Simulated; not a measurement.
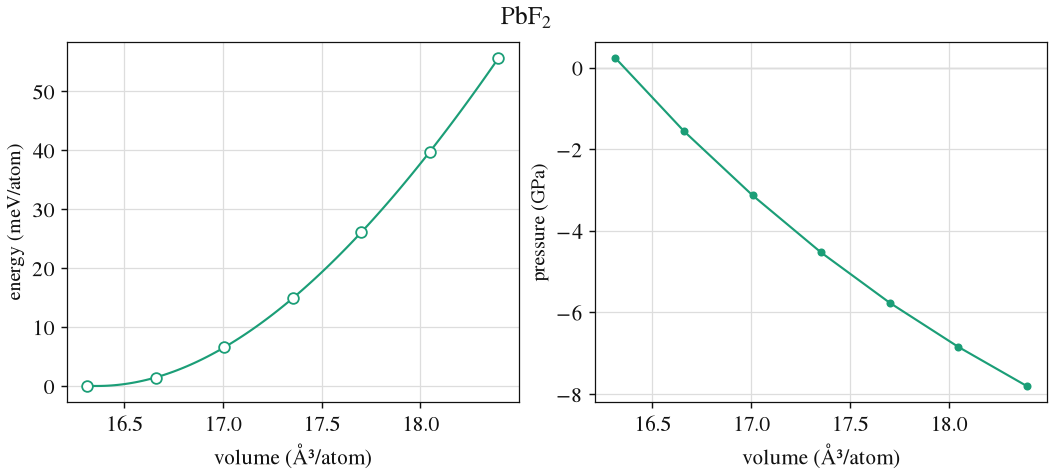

Plotted: energy and pressure against volume for PbF₂, space group Fm-3m (No. 225).

Structure:
```yaml
crystal:
  lattice:
    - [0.00000, 2.96366, 2.96366]
    - [2.96366, 0.00000, 2.96366]
    - [2.96366, 2.96366, 0.00000]
  atoms:
    - { symbol: Pb, position: [0.00000, 0.00000, 0.00000] }
    - { symbol: F, position: [0.75000, 0.75000, 0.75000] }
    - { symbol: F, position: [0.25000, 0.25000, 0.25000] }
```

Computed with an electronic-structure code: plane-wave DFT, no spin polarisation; energies at scaled volumes of the given cell, shape and fractions fixed, counted from the fit's minimum, third-order Birch-Murnaghan fit. Level: LDA.

- k mesh: 7×7×7
- occupations: Fermi–Dirac
- smearing width: 0.05 eV
- potentials: built-in PAW
- wave cutoff: 420 eV
- density cutoff: 1680 eV

> Give the fitted equation-of-state parameters.

A third-order Birch–Murnaghan fit gives V0 = 16.36 Å³/atom, B0 = 89.8 GPa and B′ = 5.2.

> What does the pressure do across the range?

It falls from 0.23 GPa at volume 16.31 Å³/atom to −7.80 GPa at 18.39 Å³/atom, and changes sign near 16.36 Å³/atom.

Keep in mind: the fit and the printed pressures may not fully agree, or the minimum may lie near the end of the range; spin-orbit coupling left out, heavy elements.

Timing: a run of the LDA equation of state behind this (3 atoms in its input) needed 9.1 s of wall time on one thread of Intel Xeon at 2.3 GHz. The host was shared with other jobs. The program was a development build.
